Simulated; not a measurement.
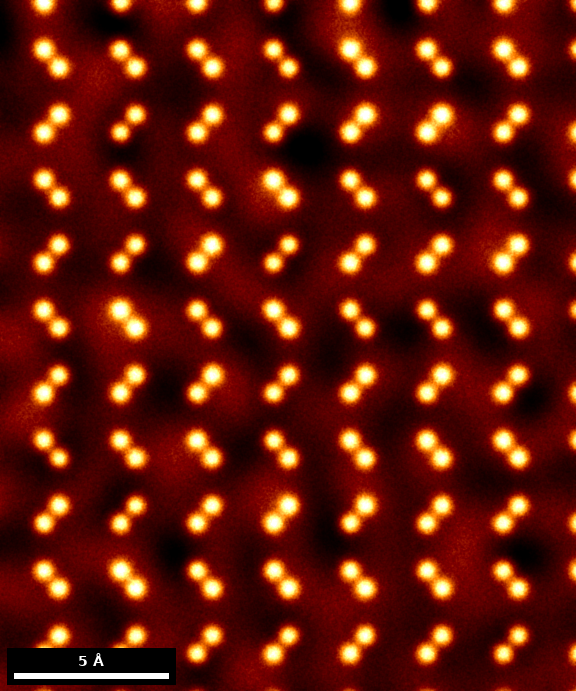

Dark-field STEM-like image of H (Cmce, No. 64) along [100]. Simulated incoherent Z contrast: every atom adds Z^1.7 spread by a probe of 0.50 Å full width; channelling and multiple scattering are left out. The probe carries 15 % of its weight in a tail 2.5 times as wide. Shot noise and the speckle of an amorphous layer were added. Structure: the geometry relaxed with DFT PBEsol, scalar-relativistic, plane waves, PAW.

> Interpret the image.

The columns repeat on a rectangular net of 2.48 × 4.22 Å (plane group p2mg). All columns are alike (H). The shortest distance between visible columns is 0.76 Å in projection. Along the beam the structure repeats every 5.31 Å (by the cell; the image doesn't show it).

Cost: the PBEsol cell relaxation behind this (4 atoms in its input) took 8.9 s (wall time) on one thread (processor not recorded). The program was a development build.
